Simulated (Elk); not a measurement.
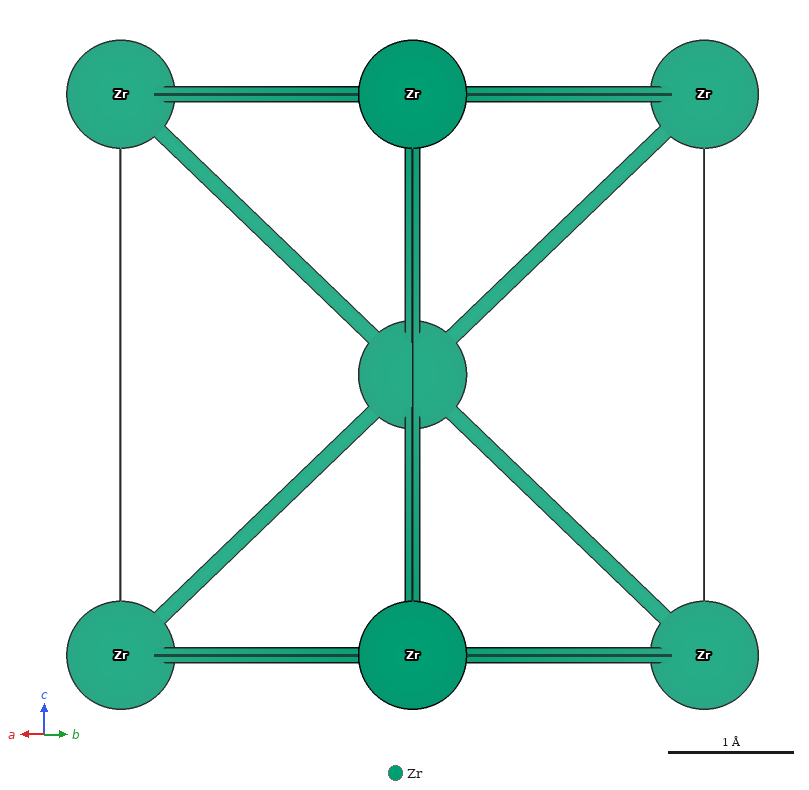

The image is a ball-and-stick drawing of a crystal, viewed along [110]. The edges of the conventional unit cell are marked.

Edges and angles: a = 3.317 Å, b = 3.317 Å, c = 4.510 Å, α = 90.00°, β = 90.00°, γ = 90.00°.

The composition is Zr.

To which lattice type does it belong?

Answer. Body-centred tetragonal.

What extended units do the bonds make?

Answer. The bonds build a three-dimensional framework.

Provenance: a structure as deposited in the Crystallography Open Database. The cell was then strained or its atoms displaced on purpose. It went into a calculation with Elk.

The Elk run behind this needed 51 s of wall time on one thread (processor not recorded).
